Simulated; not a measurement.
Consider FeGe.

Input

```
crystal:
  lattice:
    - [4.8990209543, 0.0, 0.0]
    - [-2.4495104771, 4.2426766001, 0.0]
    - [0.0, 0.0, 3.9753272297]
  atoms:
    - { symbol: Fe, position: [0.5, 0.0, 0.0], spin: 1.47 }
    - { symbol: Fe, position: [0.5, 0.5, 0.0], spin: 1.47 }
    - { symbol: Fe, position: [0.0, 0.5, 0.0], spin: 1.47 }
    - { symbol: Ge, position: [0.0, 0.0, 0.0] }
    - { symbol: Ge, position: [0.3333333333, 0.6666666667, 0.5] }
    - { symbol: Ge, position: [0.6666666667, 0.3333333333, 0.5] }
basis:
  ecutwfc: 420
kpoints:
  mp_grid: { grid: [12, 12, 10] }
  band_path:
    path:
      - [[0.0, 0.0, 0.0], [0.5, 0.0, 0.0], [0.33333333, 0.33333333, 0.0], [0.0, 0.0, 0.0], [0.0, 0.0, 0.5], [0.5, 0.0, 0.5], [0.33333333, 0.33333333, 0.5], [0.0, 0.0, 0.5]]
      - [[0.5, 0.0, 0.5], [0.5, 0.0, 0.0]]
      - [[0.33333333, 0.33333333, 0.5], [0.33333333, 0.33333333, 0.0]]
    npoints: 14
hamiltonian:
  xc: pbesol
scf:
  occupations: { method: gaussian, width: 0.1 }
  n_extra_bands: 15
output:
  forces: true
  stress: true
  eigenvalues: true
  populations: true
  dos: { projected: true, de: 0.02, nscf_kmesh: { grid: [18, 18, 15] } }
  bader: true
  write_density: true
  write_potential: true
  elf: true
  volumetric_format: npy
magnetization:
  spin_polarized: true
checkpoint:
  read: start.run
  write: ck
  compress: false
  write_wavefunctions: false
  write_every: 100000
```

Launched as:

```sh
dft run input.yaml --threads 2 --pin off --max-ram 5120MiB --backend cpu --events-out ev --progress --plain --runs-dir out
```

Below, planes, directions and counts refer to the conventional cell (a = 4.90 Å, b = 4.90 Å, c = 3.98 Å, α = 90.00°, β = 90.00°, γ = 120.00°).

Space group P6/mmm; a cell that goes back to a database of computed crystals (as listed there, or changed since), not necessarily the ambient phase; spin-polarised.

Theory: DFT PBEsol, scalar-relativistic, plane waves, PAW.

What can the converged valence pseudo-density, electron localisation function and spin density tell about the bonding?

Answer. Fe–Ge (2.44 Å): ρ is about 0.42 e/Å³ halfway; the ELF is about 0.40 at the midpoint.
The largest spin moments sit on Fe: +1.3 μB (×3) in one cell of 6 atoms, with smaller moments on other sites: Ge (up to −0.06 μB): parallel moments (a ferromagnetic arrangement) in this solution. The cell of the calculation (6 atoms) carries 3.8 μB of net spin moment.
Bader's partition of the density gives Fe −0.03 and Ge +0.03 e.

Does the calculation give a band gap?

Answer. It is gapless in this calculation (a metal or semimetal).

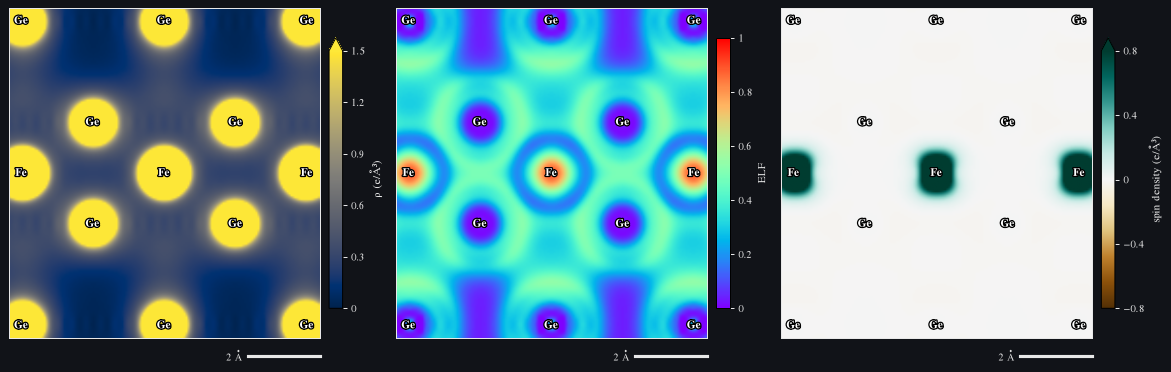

Computed valence pseudo-density, electron localisation function and spin density on the (110) plane of the conventional cell, in this order. 

In a PAW calculation such maps are meaningful between the atoms, not at the nuclei.

Run time: a run of the calculation behind this (6 atoms in its input, 3 SCF iterations) took 70 s of wall time on 2 threads of Intel Xeon 6975P-C (Granite Rapids), with a peak memory of 1.4 GiB. The host was shared with other jobs. The program was a development build.
